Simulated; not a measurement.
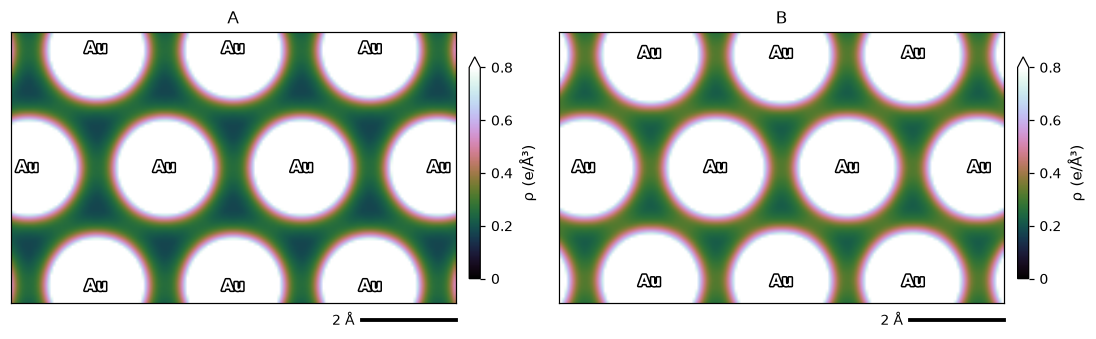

Au. The valence charge density (pseudo) of two cells that differ in size, on the (111) plane of each (indices in the axes of the calculation cell), at one length scale and on one colour scale; one has 15.8 and the other 17.9 Å³ an atom.

These are results of Kohn-Sham DFT of a periodic cell, HSE06, built-in PAW, not measurements.

In a PAW calculation such maps are meaningful between the atoms, not at the nuclei.

The larger cell:

```
Au
1.0
     0.00000    2.07491    2.07491
     2.07491    0.00000    2.07491
     2.07491    2.07491    0.00000
Au
1
Direct
  0.00000 0.00000 0.00000
```

The smaller cell: a = 2.819 Å, b = 2.819 Å, c = 2.819 Å, α = 60.00°, β = 60.00°, γ = 60.00°.

Q: Which panel shows the smaller cell, and what does the compression change?

A: Panel B is the smaller cell, by 11 % in volume. From the larger cell to the smaller, the shortest Au–Au contact goes from 2.93 to 2.82 Å, and the density at its midpoint from 0.26 to 0.32 e/Å³; the pressure goes from −1.3 to 23 GPa.

Timing: of two timed runs behind this (HSE06 single point), the shorter needed 6.3 s of wall time and the longer 6.5 s, on 2 threads of Arm Neoverse V1. Launch command: `dft run input.yaml --threads 2 --pin off --max-ram 5632MiB --backend cpu --events-out ev --progress --plain --runs-dir out`. The hosts were shared, and the program was a development build.
